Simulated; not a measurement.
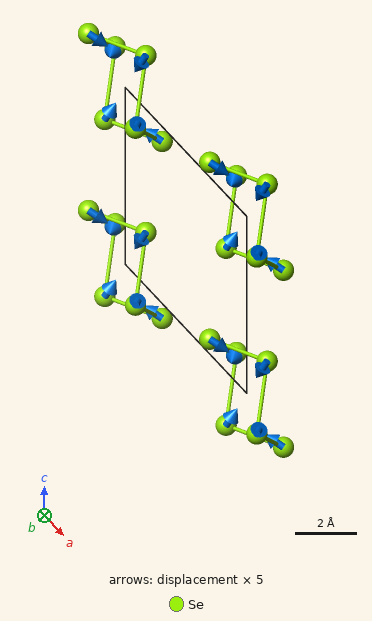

This is a relaxation of a crystal of Se (set up in R-3). The starting structure is drawn; blue arrows show the displacements (the part carried along by the change of the cell is left out), 5 times their true length.

Style: ball-and-stick. Shown: the cell of the calculation, along the b axis.

Case: relaxed again at another level of theory.

Level of theory: DFT r2SCAN, scalar-relativistic, plane waves, PAW.

Input
```yaml
crystal:
  lattice:
    - [5.4332461704, 3.1368861391, 1.4763752317]
    - [-5.4332461704, 3.1368861391, 1.4763752317]
    - [0.0, -6.2737722781, 1.4763752318]
  atoms:
    - { symbol: Se, position: [0.3038742148, 0.1691204367, 0.9160516074] }
    - { symbol: Se, position: [0.9160516074, 0.3038742148, 0.1691204367] }
    - { symbol: Se, position: [0.1691204367, 0.9160516074, 0.3038742148] }
    - { symbol: Se, position: [0.6961257852, 0.8308795633, 0.0839483926] }
    - { symbol: Se, position: [0.0839483926, 0.6961257852, 0.8308795633] }
    - { symbol: Se, position: [0.8308795633, 0.0839483926, 0.6961257852] }
basis:
  ecutwfc: 500
kpoints:
  mp_grid: { grid: [6, 6, 6] }
hamiltonian:
  xc: r2scan
scf:
  occupations: { method: gaussian, width: 0.02 }
output:
  forces: true
  stress: true
  eigenvalues: true
  write_density: true
  write_potential: true
  elf: true
  volumetric_format: npy
relax:
  adjacent_minimum: "off"
  f_tol: 0.02
  max_steps: 50
  cell: { stress_tol: 0.03 }
```

Run as
```bash
dft run input.yaml --threads 2 --pin off --max-ram 5120MiB --backend cpu --events-out ev --progress --plain --runs-dir out
```

What happened in the run?

Answer. The largest moves relative to the cell, 0.16 Å, are those of Se1, Se2, Se3, Se4, Se5 and Se6. Se2 goes roughly along [−1 −3 −2]. The volume changes by +18.2 %, with a = b = c 6.445 → 6.752 Å (+4.8 %), α 114.9° → 114.6°, β 114.9° → 114.6°, γ 114.9° → 114.6°. Among the contacts that change: Se1–Se4 3.236 → 3.607 Å, Se1–Se2 3.079 → 3.441 Å, Se1–Se5 2.428 → 2.366 Å. The space group stays R-3 (No. 148). Over 6 accepted moves (8 points after the start) the energy falls by 41.3 meV per atom. Largest force component: 0.3 eV/Å at the start, 0.00079 eV/Å at the end. The pressure goes from 0.95 to 0.01 GPa. The line search rejected the trial step at point 2 of the run, counted from 0. At 1 point the geometry stayed and the basis and grid were re-selected for the new cell (energy shift of 0.3 meV per atom at most each time).

Timing: the r2SCAN cell relaxation behind this (6 atoms in its input) needed 3.4 min of wall time on 2 threads of Arm Neoverse V1, with a peak memory of 1.2 GiB. The host was shared, so the time is rough. The program was a development build.
